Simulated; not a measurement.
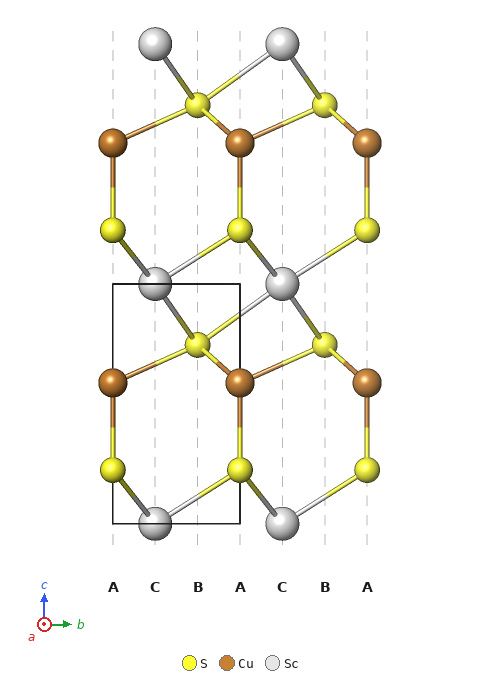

Projection along an edge of the hexagonal mesh, stacking direction c upwards. The dashed lines mark the three columns A (0, 0), B (1/3, 2/3) and C (2/3, 1/3). The sequence starts with the first layer at or above the cell's origin.

ScCuS2 (space group P3m1, No. 156): the input geometry of an electronic-structure calculation (not necessarily at equilibrium).

Question: List the layers of one repeat.

Answer: Sc(C) – S(A) – Cu(A) – S(B) (four layers in 6.10 Å).

Question: How are the S layers alone stacked?

Answer: S layers alone: AB, the hexagonal close-packed type.

Question: Which positions between or in the S layers do the other atoms fill?

Answer: Cu: one tetrahedral site; Sc: one octahedral site (per hexagonal cell).

Heights of the layers:

| layer | atoms (column) | height (Å) | to next (Å) |
| --- | --- | --- | --- |
| 1 | Sc(C) | 0.00 | 1.37 |
| 2 | S(A) | 1.37 | 2.22 |
| 3 | Cu(A) | 3.58 | 0.97 |
| 4 | S(B) | 4.55 | 1.55 |

Timing: the run behind this (8 atoms in its input) needed 56 s (wall time) on 2 threads of Arm Neoverse V1, with a peak memory of 0.82 GiB. The host was shared, so the time is rough. The program was a development build.
